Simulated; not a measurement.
## Single-point calculation, with input and output: C₁₀F (part 3 of 3)

C₁₀F (slab, 11 atoms in the cell); DFT PBE, scalar-relativistic, plane waves, PAW, PAW set soft_1, spin-polarised; cutoff 420 eV, 7×3×1 k-mesh, Gaussian smearing of 0.1 eV, collinear spins. The structure derives from a Materials Project entry.

Geometry of the input (Å; fractional positions):
```
4.2718  0.0000  0.0000
-2.1359  8.6111  0.0000
0.0000  0.0000  21.7788
C  0.1564  0.9795  0.1837
C  0.8231  0.9795  0.1837
C  0.6462  0.9590  0.2397
C  0.3128  0.9590  0.2397
C  0.1338  0.9384  0.2957
C  0.8046  0.9384  0.2957
C  0.6222  0.9177  0.3519
C  0.2954  0.9177  0.3519
C  0.0947  0.8988  0.4031
C  0.8041  0.8988  0.4031
F  0.0947  0.8988  0.5128
```

### Output, continued
```
SCF iter  40: F=—  HF=-3305.178437 eV  |F-HF|=—  |Δ(HF+E_count)|=   9.05e-4  Δρ=1.00e-3 (↑9.50e-4 ↓1.00e-3)  dr2=2.09e-2  dr2_m=5.06e-3  M=0.976 μB ∫|m|=1.769 μB  β_m=1.20  ethr=1.27e-8  p=-0.464 e·Å  D=-1.05e-1 V/Å  ΔV_dip=2.28 eV  dr2_dipole=6.40e-3  V_vac-E_F(+/−)=8.38/6.09 eV  ⟨swp⟩=3.0  Hψ=1394  notcnv=0  defer=128  κ⁻¹=2.4e-7(r=4)
SCF iter  41: F=—  HF=-3305.170862 eV  |F-HF|=—  |Δ(HF+E_count)|=   7.58e-3  Δρ=1.15e-3 (↑1.15e-3 ↓1.09e-3)  dr2=3.47e-2  dr2_m=6.09e-3  M=0.999 μB ∫|m|=1.639 μB  β_m=1.20  ethr=1.27e-8  p=-0.446 e·Å  D=-1.01e-1 V/Å  ΔV_dip=2.19 eV  dr2_dipole=1.01e-2  V_vac-E_F(+/−)=8.37/6.18 eV  ⟨swp⟩=4.9  Hψ=2064  notcnv=0  defer=128  κ⁻¹=2.0e-7(r=5)
SCF iter  42: F=—  HF=-3305.159373 eV  |F-HF|=—  |Δ(HF+E_count)|=   1.15e-2  Δρ=1.44e-3 (↑1.30e-3 ↓1.44e-3)  dr2=7.32e-2  dr2_m=7.31e-3  M=1.027 μB ∫|m|=1.316 μB  β_m=1.20  ethr=1.27e-8  p=-0.414 e·Å  D=-9.36e-2 V/Å  ΔV_dip=2.04 eV  dr2_dipole=2.12e-2  V_vac-E_F(+/−)=8.35/6.32 eV  ⟨swp⟩=5.4  Hψ=2541  notcnv=0  defer=128  κ⁻¹=2.0e-7(r=6)
SCF iter  43: F=—  HF=-3305.156459 eV  |F-HF|=—  |Δ(HF+E_count)|=   2.91e-3  Δρ=8.43e-4 (↑7.88e-4 ↓8.43e-4)  dr2=2.64e-2  dr2_m=2.34e-3  M=1.081 μB ∫|m|=1.277 μB  β_m=1.20  ethr=1.27e-8  p=-0.418 e·Å  D=-9.44e-2 V/Å  ΔV_dip=2.06 eV  dr2_dipole=7.17e-3  V_vac-E_F(+/−)=8.36/6.31 eV  ⟨swp⟩=4.4  Hψ=2277  notcnv=0  defer=129  κ⁻¹=2.0e-7(r=7)
SCF iter  44: F=—  HF=-3305.155952 eV  |F-HF|=—  |Δ(HF+E_count)|=   5.06e-4  Δρ=3.21e-4 (↑3.21e-4 ↓1.40e-4)  dr2=1.19e-3  dr2_m=2.78e-4  M=1.128 μB ∫|m|=1.322 μB  β_m=1.20  ethr=1.27e-8  p=-0.430 e·Å  D=-9.70e-2 V/Å  ΔV_dip=2.11 eV  dr2_dipole=1.16e-4  V_vac-E_F(+/−)=8.38/6.27 eV  ⟨swp⟩=3.6  Hψ=1721  notcnv=0  defer=129  κ⁻¹=1.4e-7(r=8)
SCF iter  45: F=—  HF=-3305.156102 eV  |F-HF|=—  |Δ(HF+E_count)|=   1.49e-4  Δρ=1.02e-3 (↑6.14e-4 ↓1.02e-3)  dr2=2.81e-2  dr2_m=2.69e-3  M=1.081 μB ∫|m|=1.259 μB  β_m=1.20  ethr=1.27e-8  p=-0.418 e·Å  D=-9.44e-2 V/Å  ΔV_dip=2.06 eV  dr2_dipole=8.61e-3  V_vac-E_F(+/−)=8.36/6.31 eV  ⟨swp⟩=5.1  Hψ=2066  notcnv=0  defer=129  κ⁻¹=3.0e-7(r=8)
SCF iter  46: F=—  HF=-3305.155273 eV  |F-HF|=—  |Δ(HF+E_count)|=   8.29e-4  Δρ=4.02e-4 (↑2.59e-4 ↓4.02e-4)  dr2=4.39e-3  dr2_m=4.26e-4  M=1.119 μB ∫|m|=1.291 μB  β_m=1.20  ethr=1.27e-8  p=-0.426 e·Å  D=-9.62e-2 V/Å  ΔV_dip=2.10 eV  dr2_dipole=1.27e-3  V_vac-E_F(+/−)=8.37/6.28 eV  ⟨swp⟩=3.5  Hψ=1676  notcnv=0  defer=128  κ⁻¹=1.5e-5(r=8)
SCF iter  47: F=—  HF=-3305.155163 eV  |F-HF|=—  |Δ(HF+E_count)|=   1.10e-4  Δρ=2.74e-4 (↑1.22e-4 ↓2.74e-4)  dr2=1.81e-3  dr2_m=1.69e-4  M=1.154 μB ∫|m|=1.323 μB  ethr=1.27e-8  p=-0.436 e·Å  D=-9.85e-2 V/Å  ΔV_dip=2.15 eV  dr2_dipole=5.42e-4  V_vac-E_F(+/−)=8.39/6.24 eV  ⟨swp⟩=22.3  Hψ=6676  notcnv=0
Mixer restart at iter 47: flushing history
iteration 47: the SCF's residuals had fallen too slowly under its mixing. It goes on by minimising its free energy, and can end on another state than longer mixing would; under `scf.algorithm: density_mixing` no SCF does so, but by `scf.convergence.dm_fallback`
SCF iter  48: F=—  HF=-3305.155123 eV  |F-HF|=—  |Δ(HF+E_count)|=   3.97e-5  Δρ=4.77e-5 (↑4.58e-5 ↓4.77e-5)  dr2=8.87e-6  dr2_m=1.43e-5  M=1.138 μB ∫|m|=1.309 μB  ethr=1.27e-8  p=-0.433 e·Å  D=-9.78e-2 V/Å  ΔV_dip=2.13 eV  dr2_dipole=3.85e-8  V_vac-E_F(+/−)=8.39/6.25 eV  ⟨swp⟩=7.9  Hψ=4522  notcnv=0
SCF iter  49: F=—  HF=-3305.208483 eV  |F-HF|=—  |Δ(HF+E_count)|=   5.34e-2  Δρ=2.51e-3 (↑1.20e-3 ↓2.51e-3)  dr2=1.38e-1  dr2_m=1.41e-2  M=0.761 μB ∫|m|=2.135 μB  ethr=1.27e-8  p=-0.524 e·Å  D=-1.18e-1 V/Å  ΔV_dip=2.58 eV  dr2_dipole=3.90e-2  V_vac-E_F(+/−)=8.40/5.82 eV  ⟨swp⟩=14.5  Hψ=6011  notcnv=0
SCF iter  50: F=—  HF=-3305.204000 eV  |F-HF|=—  |Δ(HF+E_count)|=   4.48e-3  Δρ=5.51e-4 (↑2.37e-4 ↓5.51e-4)  dr2=4.78e-3  dr2_m=4.31e-4  M=0.864 μB ∫|m|=2.180 μB  ethr=1.27e-8  p=-0.553 e·Å  D=-1.25e-1 V/Å  ΔV_dip=2.72 eV  dr2_dipole=2.76e-4  V_vac-E_F(+/−)=8.40/5.68 eV  ⟨swp⟩=11.3  Hψ=4949  notcnv=0
SCF iter  51: F=—  HF=-3305.207557 eV  |F-HF|=—  |Δ(HF+E_count)|=   3.56e-3  Δρ=2.75e-4 (↑6.06e-5 ↓2.75e-4)  dr2=1.47e-3  dr2_m=1.26e-4  M=0.717 μB ∫|m|=2.185 μB  ethr=1.27e-8  p=-0.554 e·Å  D=-1.25e-1 V/Å  ΔV_dip=2.73 eV  dr2_dipole=4.32e-4  V_vac-E_F(+/−)=8.42/5.69 eV  ⟨swp⟩=9.6  Hψ=4598  notcnv=0
SCF iter  52: F=—  HF=-3305.207524 eV  |F-HF|=—  |Δ(HF+E_count)|=   3.31e-5  Δρ=8.55e-5 (↑3.46e-5 ↓8.55e-5)  dr2=1.61e-4  dr2_m=9.40e-6  M=0.717 μB ∫|m|=2.187 μB  ethr=1.27e-8  p=-0.557 e·Å  D=-1.26e-1 V/Å  ΔV_dip=2.74 eV  dr2_dipole=2.60e-5  V_vac-E_F(+/−)=8.42/5.68 eV  ⟨swp⟩=7.3  Hψ=3602  notcnv=0
SCF iter  53: F=—  HF=-3305.207516 eV  |F-HF|=—  |Δ(HF+E_count)|=   7.73e-6  Δρ=4.89e-6 (↑4.89e-6 ↓3.79e-6)  dr2=3.11e-7  dr2_m=9.57e-8  M=0.717 μB ∫|m|=2.186 μB  ethr=1.27e-8  p=-0.556 e·Å  D=-1.26e-1 V/Å  ΔV_dip=2.74 eV  dr2_dipole=6.62e-10  V_vac-E_F(+/−)=8.42/5.68 eV  ⟨swp⟩=4.3  Hψ=2848  notcnv=0
SCF iter  54: F=-3305.207517 eV  HF=-3305.207517 eV  |F-HF|=6.54e-9  |Δ(HF+E_count)|=   1.71e-7  Δρ=6.84e-7 (↑5.77e-7 ↓6.84e-7)  dr2=9.43e-9  dr2_m=1.04e-9  M=0.717 μB ∫|m|=2.185 μB  ethr=2.13e-10  p=-0.556 e·Å  D=-1.26e-1 V/Å  ΔV_dip=2.74 eV  dr2_dipole=7.07e-11  V_vac-E_F(+/−)=8.42/5.68 eV  ⟨swp⟩=3.1  Hψ=3088  notcnv=0
SCF iter  55: F=-3305.207517 eV  HF=-3305.207517 eV  |F-HF|=6.54e-9  |Δ(HF+E_count)|=  2.73e-12  Δρ=6.85e-7 (↑5.76e-7 ↓6.85e-7)  dr2=9.44e-9  dr2_m=1.04e-9  M=0.717 μB ∫|m|=2.185 μB  ethr=2.01e-11  p=-0.556 e·Å  D=-1.26e-1 V/Å  ΔV_dip=2.74 eV  dr2_dipole=7.06e-11  V_vac-E_F(+/−)=8.42/5.68 eV  ⟨swp⟩=2.6  Hψ=3236  notcnv=0
SCF 1 converged in 55 iterations: F = -3305.207517 eV  dr2 = 9.44e-9
  greatest PAW one-centre occupation: 0.938 electrons in one spin orbital (limit 2), on the F atom at site 10 (counted from 0), in its partial waves of l = 0
at 8 of the mixer's solves, the last at iteration 35, it left a direction of its history that read negative out of its fit and stepped the other way along it
SCF converged after 55 iterations
Magnetization: 0.7168 μB (23.8584 up, 23.1416 down)
Absolute magnetization: 2.1881 μB (∫|ρ↑−ρ↓|, with the PAW one-centre terms)
Spin contamination: 0.4966 ħ² per cell (⟨S²⟩ above its minimum at these occupations)
Per-site moments (μB) at R_I (Å): [(-0.22591176489868886, 0.5873774176789492), (0.1885321095420232, 0.5873774176793721), (-0.015833356200327376, 0.5873774176793721), (0.010269265095026249, 0.5873774176789492), (-0.017696658752571637, 0.580140165589166), (0.02459308352913387, 0.580140165589166), (-0.0023968991153101795, 0.5742788799884484), (0.0020906041346744897, 0.5742789051922306), (0.0020715876970927604, 0.5122284180146219), (0.06609370543468049, 0.5122284180146219), (0.5975097989226624, 0.9858750003725912)]
Free energy (F): -3305.207517 eV
Harris-Foulkes:  -3305.207517 eV  (|F-HF|=6.54e-9)
Internal energy: -3305.190498 eV  (E = F + TS)
E sigma→0 (E₀):  -3305.199007 eV
Entropy (-TS):   -0.017018 eV (-1.547 meV/atom)
Fermi energy:    -5.303790 eV
Dipole field:    D = -0.125592 V/Å  (p = -0.556040 e·Å, saw-weighted, corrected)
Work function:   Φ+ = 8.4199 eV   Φ− = 5.6847 eV
Levels:          The Fermi level and band energies are counted from a zero that moves with the ramp; work functions are not
--- Per-component energies (eV) ---
  E_band       = -617.149217
  E_kinetic    = 1057.389521
  E_local      = -14140.780495  (includes V_loc(G=0)·N_el)
  E_nonlocal   = 324.188508
  E_hartree    = 6477.606121
  E_xc         = -535.628522
  E_vxc        = -662.066168  (∫ρ·V_xc dr)
  E_paw        = -1203.702395  (= ΣΔE_a)
  E_vpaw       = -148.465638  (= ΣTr[D̂ρ^β])
  E_aug_tail   = 0.000842  (compensation charges beyond the density's cutoff)
  E_efield     = 0.034917  (sawtooth field / dipole correction)
  E_vefield    = -2.626837  (∫n·V_field dr)
  E_ewald      = 4715.701006
  E_smearing   = -0.017018  (= −TS)
  E_closure    = -0.000000  (closes the sum)
  Σ components = -3305.207517   (vs F -3305.207517, Δ=0.00e0)
--- Forces (eV/Å), atoms counted from 1 ---
  atom   1  C     -6.01226069    -0.19866476     1.33802156
  atom   2  C      5.92749765    -0.14102962     1.02356166
  atom   3  C     -0.23848990     0.15513429    -1.10301709
  atom   4  C      0.34400950     0.15461877    -1.07204575
  atom   5  C      0.04264663     0.01409865    -0.11598702
  atom   6  C     -0.07505118     0.03456565    -0.13619301
  atom   7  C      0.22941574    -0.04652064     0.25572797
  atom   8  C     -0.07202353    -0.04193159     0.25803117
  atom   9  C      0.81166593     0.04750571     0.70984246
  atom  10  C     -1.05146247     0.02478130    -0.05302415
  atom  11  F      0.09399536    -0.00255799    -1.10498407
  max |Σ_I F_I| component: 6.63e-5 eV/Å
--- Band table (eV; the first three rows and the last of 22) ---
  k-point 0 ↑: bands = ["-25.7660", "-23.8701", "-22.1180", "-19.4251", "-18.6548", "-17.9735", "-17.2942", "-16.9751", "-14.1036", "-14.0206", "-13.8222", "-11.7968", "-11.7052", "-10.5097", "-10.1623", "-10.0367", "-8.3034", "-7.3904", "-6.9777", "-6.6602", "-6.5178", "-6.4275", "-6.3606", "-4.8414", "-4.3268", "-4.0618", "-3.4686", "-2.7650", "-1.1124", "-0.6556", "0.2063", "1.0148", "1.3753", "1.8650", "2.0190"]
  k-point 1 ↑: bands = ["-25.7660", "-23.8701", "-22.1180", "-19.4251", "-18.6548", "-17.9735", "-17.2942", "-16.9751", "-14.1036", "-14.0206", "-13.8222", "-11.7970", "-11.7051", "-10.5097", "-10.1622", "-10.0369", "-8.3034", "-7.3906", "-6.9775", "-6.6602", "-6.5179", "-6.4274", "-6.3607", "-4.8416", "-4.3268", "-4.0616", "-3.4686", "-2.7650", "-1.1124", "-0.3506", "0.4114", "0.5283", "1.1168", "1.3685", "2.0241"]
  k-point 2 ↑: bands = ["-25.7653", "-23.7531", "-22.0090", "-19.8061", "-19.2636", "-18.2715", "-16.7555", "-16.1910", "-14.9707", "-13.6482", "-13.0404", "-11.9768", "-11.6542", "-10.4694", "-10.1523", "-9.9074", "-8.3443", "-7.3528", "-7.1213", "-7.0324", "-6.6786", "-6.5102", "-6.4455", "-5.8014", "-4.2592", "-3.3783", "-2.9810", "-2.6029", "-1.3109", "-0.4779", "0.3826", "1.1905", "1.4732", "2.0101", "2.0848"]
  k-point 10 ↓: bands = ["-24.6197", "-22.8148", "-21.9835", "-21.1137", "-20.2535", "-18.7597", "-16.5113", "-15.3291", "-13.4238", "-13.1661", "-12.1184", "-11.6722", "-11.2948", "-10.5256", "-10.5182", "-9.5698", "-8.8766", "-8.0229", "-7.4937", "-7.0668", "-7.0441", "-6.2631", "-6.0230", "-5.3420", "-5.1092", "-3.4659", "-2.2688", "-1.2233", "0.2890", "0.8422", "0.9015", "1.6940", "2.3088", "2.5226", "2.5694"]
--- Löwdin populations: 11 sites ---
  site symbol       q [e]    m [muB]
     0      C      3.9421    -0.6808
     1      C      3.9719     0.5779
     2      C      3.9292    -0.0607
     3      C      3.9293     0.0551
     4      C      3.9564    -0.0395
     5      C      3.9546     0.0541
     6      C      3.9175    -0.0180
     7      C      3.9170     0.0097
     8      C      3.8171    -0.0271
     9      C      3.8397     0.2224
    10      F      7.2648     0.6223
  spilling = 0.011921 (of n_electrons = 47.000000)
```

### File populations.tsv
```
# site	symbol	l	j	q_up	q_dn
# orbitals = lowdin
# n_electrons = 47.000000
# spilling = 0.011921
0	C	0_2S	-	0.476667	0.591776
0	C	1_2P	-	1.154021	1.719662
1	C	0_2S	-	0.583896	0.493922
1	C	1_2P	-	1.691039	1.203072
2	C	0_2S	-	0.447438	0.459719
2	C	1_2P	-	1.486813	1.535259
3	C	0_2S	-	0.459021	0.450125
3	C	1_2P	-	1.533140	1.486984
4	C	0_2S	-	0.453334	0.458084
4	C	1_2P	-	1.505132	1.539835
5	C	0_2S	-	0.460514	0.452405
5	C	1_2P	-	1.543832	1.497844
6	C	0_2S	-	0.444616	0.446743
6	C	1_2P	-	1.505111	1.521008
7	C	0_2S	-	0.446845	0.445967
7	C	1_2P	-	1.516541	1.507692
8	C	0_2S	-	0.477797	0.480788
8	C	1_2P	-	1.417238	1.441297
9	C	0_2S	-	0.501965	0.466842
9	C	1_2P	-	1.529083	1.341818
10	F	0_2S	-	0.997695	0.997250
10	F	1_2P	-	2.945862	2.324005
```

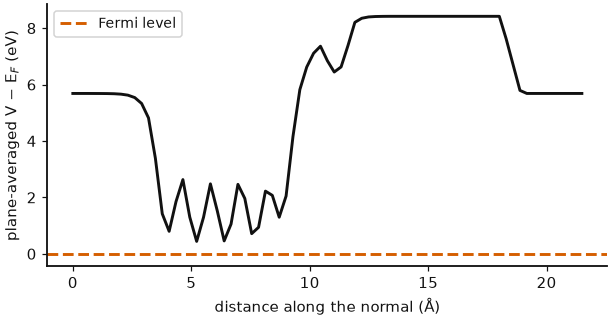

Fig. 1: Plane average of the electrostatic potential energy of an electron across the cell, from the Fermi level. The vacuum level lies 8.42 eV above the Fermi level on the upper side and 5.68 eV on the lower.

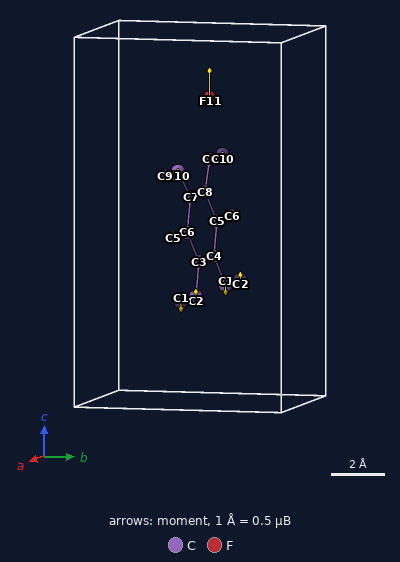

Fig. 2: Magnetic moments of the sites as yellow arrows (ball-and-stick view of the cell of the calculation, with the vacuum cut short, seen slightly off an axis; neighbours outside the cell are drawn fainter; atoms are numbered from 1 in the order of the input); small moments hardly show. The run is collinear, so the axis drawn is arbitrary. Site moments: F11 (0.60 μB); C1 (−0.23 μB); C2 (0.19 μB); C10 (0.07 μB). They are counted near the atoms and needn't add up to the moment of the cell.

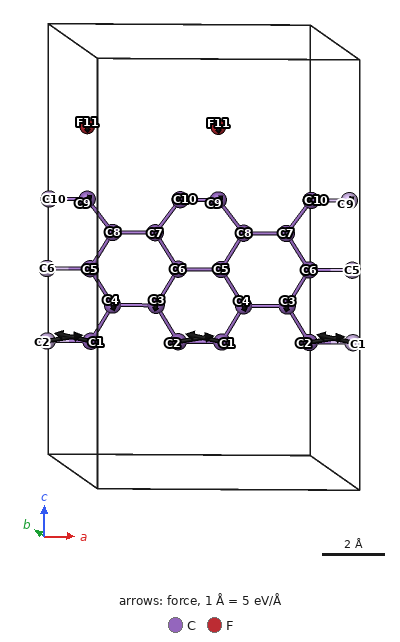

Fig. 3: Forces on the atoms as black arrows (ball-and-stick view of the 2 repeat of the cell, with the vacuum cut short, seen slightly off an axis; neighbours outside the cell are drawn fainter; atoms are numbered from 1 in the order of the input); the smallest are left out. The largest act on C1 (6.16 eV/Å); C2 (6.02 eV/Å). The geometry is not a stationary point of this energy.

### Key numbers

```json
{"quantity": "outcome", "value": "converged"}
{"quantity": "electrons treated", "value": "47"}
{"quantity": "free energy", "value": "−3305.2075 eV"}
{"quantity": "work function, top face", "value": "8.42 eV"}
{"quantity": "work function, bottom face", "value": "5.68 eV"}
{"quantity": "Fermi energy", "value": "−5.304 eV"}
{"quantity": "gap on the k-point mesh", "value": "none (metallic)"}
{"quantity": "net moment of the cell", "value": "0.72 μB"}
{"quantity": "integrated absolute moment", "value": "2.19 μB"}
{"quantity": "work function (upper face)", "value": "8.42 eV"}
{"quantity": "largest force (length of the vector)", "value": "6.163 eV/Å"}
{"quantity": "wall time", "value": "17 min"}
{"quantity": "peak memory", "value": "1.6 GiB"}
```

The program warns: no lower state was ruled out.
